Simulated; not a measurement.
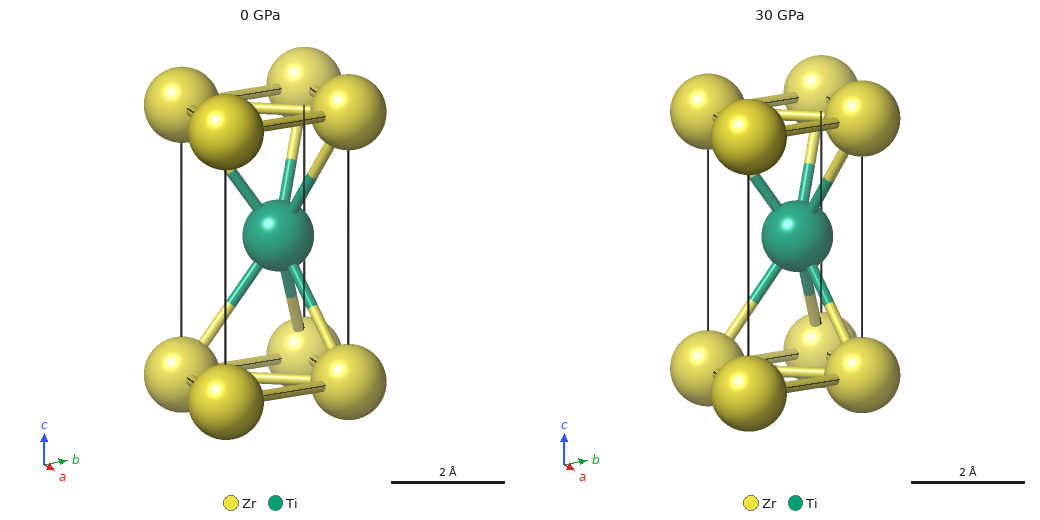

ZrTi, space group P-6m2 (No. 187), relaxed (cell and atoms) under a series of hydrostatic pressures; the conventional cell is drawn at the lowest and the highest, to one scale (sticks follow a distance rule). The start was a structure listed in the Materials Project. It needn't be the stable form of this composition.

Alike in all runs: unnamed code; functional PBEsol; potentials built-in PAW; cutoff 420 eV; k mesh 10 × 10 × 6 on the run's cell of 2 atoms; occupations fermi-dirac, width 0.05 eV; no spin polarisation; no spin-orbit coupling.

| pressure (GPa) | volume (Å³/atom) | a (Å) | c (Å) |
| --- | --- | --- | --- |
| 0.0 | 19.666 | 3.061 | 4.847 |
| 2.0 | 19.307 | 3.040 | 4.824 |
| 5.0 | ? | ? | ? |
| 10.0 | 18.095 | 2.968 | 4.743 |
| 20.0 | 16.928 | 2.894 | 4.668 |
| 30.0 | 16.002 | 2.831 | 4.611 |

Q: Fit a third-order Birch-Murnaghan equation to the rows given and use it to fill in the volume that is left out.

A: The fit gives V0 = 19.67 Å³/atom, B0 = 105 GPa and B0′ = 3.2, which puts the volume at 5.0 GPa at 18.81 Å³/atom. The run gave volume 18.813 Å³/atom; a 3.012 Å; c 4.790 Å.

Q: Which axis yields most up to 30 GPa?

A: The a axis: a −7.5 %, c −4.9 %, against −18.6 % in volume.

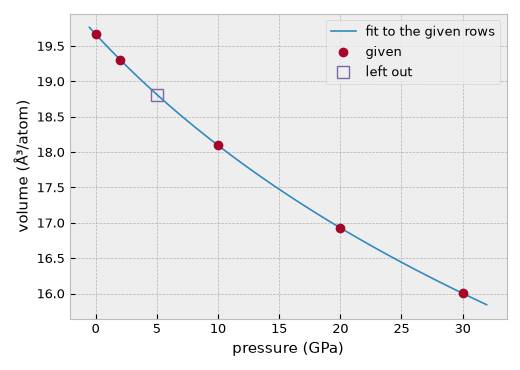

Volume against pressure, with the fit. The structure was kept in its own symmetry, so a change to another phase within this range wouldn't be seen.

Caveat: the plane-wave basis is chosen anew once the cell has moved, so the energies of steps on either side of that aren't comparable.

Time and hardware: 6 timed runs behind this (PBEsol cell relaxation; inputs of 2 atoms) needed 12 to 16 s of wall time each (median 14 s), on 2 threads of Arm Neoverse V1. Launch command: `dft run input.yaml --threads 2 --pin off --max-ram 5632MiB --backend cpu --events-out ev --progress --plain --runs-dir out`. The hosts were shared with other jobs. The program was a development build.
